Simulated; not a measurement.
A series of calculations on ScGa3

**1. Relaxation**

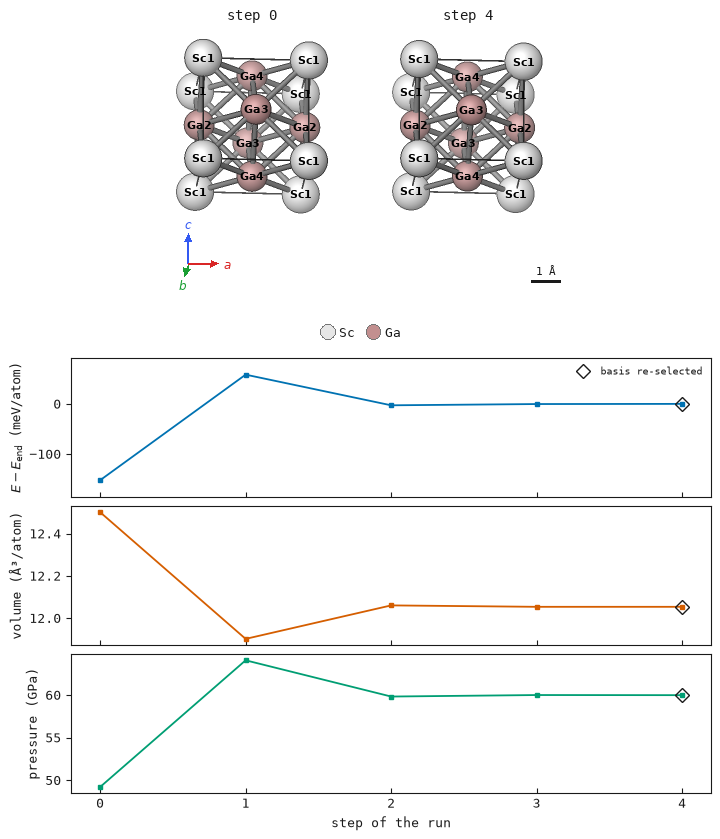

First and last geometry of a relaxation of solid ScGa3 (set up in Pm-3m), with the history of the run. Style: ball-and-stick. Shown: the cell of the calculation, from a free direction.

Case: relaxed at 60 GPa.

All numbers below come from DFT r2SCAN, scalar-relativistic, plane waves, PAW. Set-up: plane-wave cutoff 500 eV; k-point mesh 12 × 12 × 12; occupations gaussian; smearing width 0.1 eV; target pressure 60 GPa; no spin polarisation; cell and atoms relaxed; force threshold 0.008 eV/Å; at most 50 steps.

What do the curves and the structures tell?

Answer. It converged. The energy rises by 152 meV per atom in 3 accepted moves (4 points after the start). With the target pressure of 60 GPa, the enthalpy E + pV changes by −15.5 meV per atom. All forces vanish by symmetry, so only the cell relaxes. Pressure: 49.21 GPa at the start and 59.98 GPa at the end. At 1 point the geometry stayed and the basis and grid were re-selected for the new cell (energy shift of 0.3 meV per atom at most each time). No atom moves by more than 0.005 Å relative to the cell. Cell: a = b = c 3.684 → 3.640 Å (−1.2 %). Volume −3.6 %. Near-neighbour distances that change, for instance: Sc1–Ga2 2.605 → 2.574 Å, Ga2–Ga3 2.605 → 2.574 Å. The space group stays Pm-3m (No. 221). The run took 79 s on 1 thread of Arm Neoverse V2, on a shared host, peak memory 0.51 GiB.

```
step  E − E(0), meV/atom  pressure, GPa  volume, Å³/atom                      note
   0                0.00          49.21           12.501                          
   1              210.50          64.07           11.902                          
   2              149.37          59.82           12.060                          
   3              151.88          60.00           12.054                          
   4              152.20          59.98           12.054  same geometry, new basis
```

**2. Relaxation**

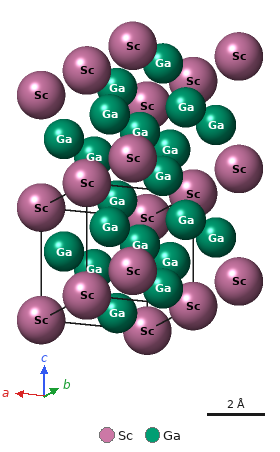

A crystal of ScGa3 (set up in Pm-3m), before the relaxation. A spheres-only model of the cell of the calculation, repeated 1 × 2 × 2 with one cell outlined, seen from a free direction.

All numbers below come from an electronic-structure code, DFT r2SCAN, scalar-relativistic, plane waves, PAW.

Input file:
```yaml
crystal:
  lattice:
    - [4.095, 0.0, 0.0]
    - [0.0, 4.095, 0.0]
    - [0.0, 0.0, 4.095]
  atoms:
    - { symbol: Sc, position: [0.0, 0.0, 0.0] }
    - { symbol: Ga, position: [0.0, 0.5, 0.5] }
    - { symbol: Ga, position: [0.5, 0.0, 0.5] }
    - { symbol: Ga, position: [0.5, 0.5, 0.0] }
basis:
  ecutwfc: 500
kpoints:
  mp_grid: { grid: [10, 10, 10] }
hamiltonian:
  xc: r2scan
scf:
  occupations: { method: gaussian, width: 0.1 }
output:
  forces: true
  stress: true
  eigenvalues: true
  write_density: true
  write_potential: true
  elf: true
  volumetric_format: npy
relax:
  adjacent_minimum: "off"
  f_tol: 0.005
  max_steps: 80
  cell: { stress_tol: 0.05 }
```

Command:
```bash
dft run input.yaml --threads 1 --pin off --max-ram 2560MiB --backend cpu --events-out ev --progress --plain --runs-dir out
```

Where does the relaxation end?

The energy falls by 0.9 meV per atom in 2 accepted moves (3 points after the start). All forces vanish by symmetry, so only the cell relaxes. The pressure goes from −1.20 to −0.03 GPa. At 1 point the geometry stayed and the basis and grid were re-selected for the new cell (energy shift of 0.1 meV per atom at most each time). The atoms keep their places relative to the cell (all moves are under 0.005 Å). Cell: a = b = c 4.095 → 4.075 Å (−0.5 %). Volume −1.4 %. Among the contacts that change: Sc1–Ga2 2.896 → 2.882 Å, Ga2–Ga3 2.896 → 2.882 Å. The space group stays Pm-3m (No. 221). The run took 55 s on 1 thread of Arm Neoverse V2, on a shared host, peak memory 0.54 GiB.

**3. A change**

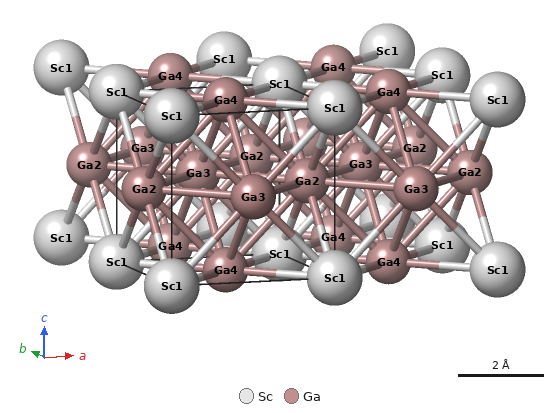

Reference structure: solid ScGa₃ (set up in Pm-3m). A ball-and-stick model of the cell of the calculation, repeated 2 × 2 × 1 with one cell outlined, seen slightly off an axis.

Method: DFT r2SCAN, scalar-relativistic, plane waves, PAW. (plane-wave cutoff 500 eV; occupations gaussian; smearing width 0.1 eV; no spin polarisation) The k-mesh is chosen for each cell (10×10×10, 12×12×12).

Change: The crystal is put under a hydrostatic pressure of 15 GPa. Cell and atoms are relaxed at that pressure.

Q: What is the effect?

A: The drawn cell changes as follows: a = b = c 4.075 → 3.894 Å (−4.4 %); the volume changes by −12.8 %. No atom moves by more than 0.005 Å relative to the cell. Near-neighbour distances before and after: Ga–Ga 2.882 → 2.754 Å, Ga–Sc 2.882 → 2.754 Å. The space group stays Pm-3m (No. 221). The energy rises by 88.7 meV per atom. (The two runs use different k-meshes.) The pressure goes from 0.0 to 15.0 GPa.

The changed structure in the same view:

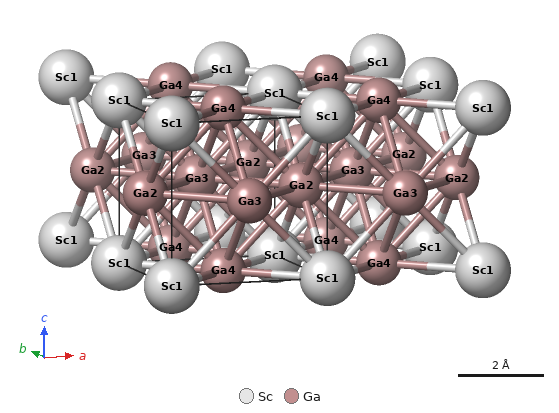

**4. Series**

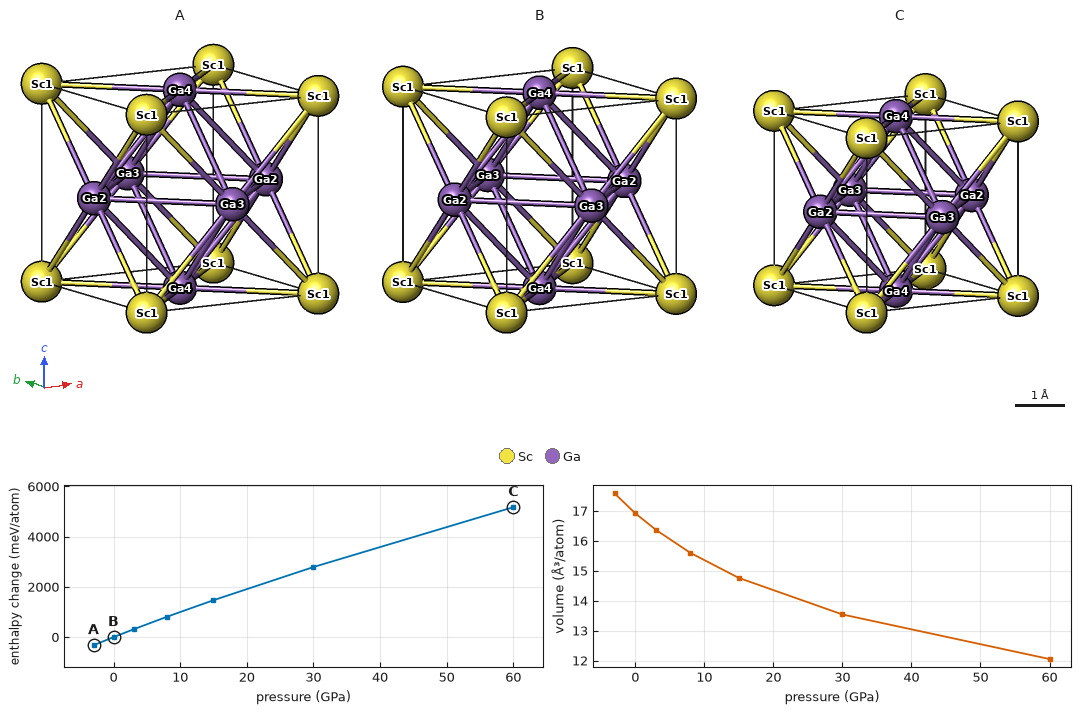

Members of a series of calculations on crystalline ScGa$_{3}$ (set up in Pm-3m), marked on the first curve. Style: ball-and-stick. Shown: the cell of the calculation, from a free direction.

All numbers below come from DFT r2SCAN, scalar-relativistic, plane waves, PAW. (plane-wave cutoff 500 eV; occupations gaussian; smearing width 0.1 eV; no spin polarisation) The k-mesh is chosen for each cell (10×10×10, 12×12×12).

How does the crystal respond to pressure?

The structure is relaxed at several pressures. A (pressure −3.0 GPa): enthalpy change −323 meV/atom, volume 17.59 Å³ per atom. B (pressure 0.0 GPa): enthalpy change 0.0 meV/atom, volume 16.92 Å³ per atom. C (pressure 60.0 GPa): enthalpy change 5175 meV/atom, volume 12.05 Å³ per atom. The rest compares A with C. Cell: a = b = c 4.128 → 3.640 Å (−11.8 %). Volume −31.5 %. Among the bonded contacts that change: Ga–Sc 2.919 → 2.574 Å, Ga–Ga 2.919 → 2.574 Å.
